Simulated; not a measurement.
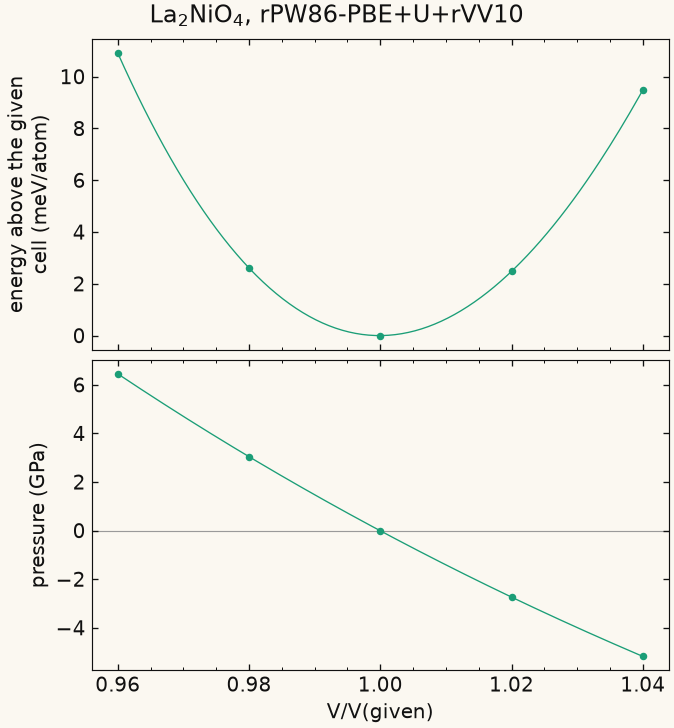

Calculation: plane-wave density functional theory, PAW datasets, Gaussian smearing 0.05 eV: equation of state, the given zero-pressure cell scaled in volume with shape and atoms relaxed (as far as symmetry leaves them free). Level: rPW86-PBE with rVV10, collinear spin. Hubbard U_eff: Ni 6.2 eV. The state reached is ferromagnetic.

| setting | value |
| --- | --- |
| exact exchange fraction | 0 |
| fraction rule | fixed |
| exchange screening | 0 1/Å |
| wave cutoff | 420 eV |
| k mesh | 8×8×8 |

Cell as given: a = 6.917 Å, b = 6.917 Å, c = 6.917 Å, α = 146.84°, β = 146.84°, γ = 47.60°; 7 atoms.

Caption: Energy above the given cell and pressure against V/V(given) for La₂NiO₄, space group I4/mmm (No. 139).

V(given) is 14.08 Å³/atom.

The energy above the given cell is 10.91 meV/atom at V/V(given) 0.96 and 9.48 meV/atom at 1.04; the lowest computed point is at V/V(given) 1.00 (0.00 meV/atom). The pressure falls from 6.45 GPa at V/V(given) 0.96 to −5.18 GPa at 1.04, and changes sign near 1.00. The bulk modulus is 144 GPa. The bulk modulus pressure slope is 4.82. The gap on the k mesh is 0.386 eV.

Note: a gap on the mesh alone may be smaller or close between its points; no spin-orbit coupling, which matters for these elements; state of the open shells carried from another run.

Timing: 5 of the runs behind this (inputs of 7 atoms) needed 24 to 32 s of wall time each (median 30 s), on 8 threads of Arm Neoverse V2. Launch command: `dft run input.yaml --threads 8 --pin off --max-ram 12288MiB --backend cpu --events-out ev --progress --plain --runs-dir out`. The hosts were shared, so the times are rough. The program was a development build.
